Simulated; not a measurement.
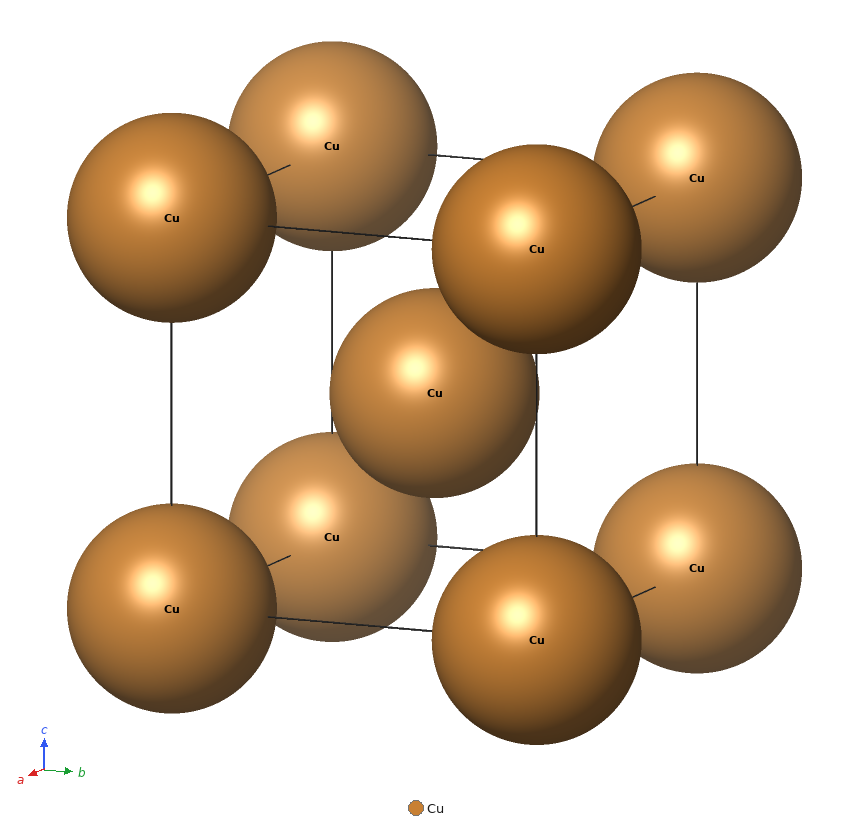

Spheres-only representation of a periodic structure, projected slightly off an axis. The frame is the conventional unit cell; atoms at its boundary are shown with their periodic copies.

Unit-cell dimensions: a = 2.832 Å, b = 2.832 Å, c = 2.832 Å, α = 90.00°, β = 90.00°, γ = 90.00°.

**Count the atoms in the cell.**

2 (copper), counting shared atoms by their share.

**Which of the Bravais lattices applies?**

Body-centred cubic.

**Space group?**

Im-3m (No. 229), with Cu on 2a.

**What structure family is shown?**

Body-centred cubic (W type).

It goes back to a structure listed in the Materials Project, with elements exchanged, so it need not be a known form of the compound. This is the structure after a relaxation with DFT PBEsol, scalar-relativistic, plane waves, PAW.

The PBEsol cell relaxation behind this needed 13 s on one thread (processor not recorded). The program was a development build.
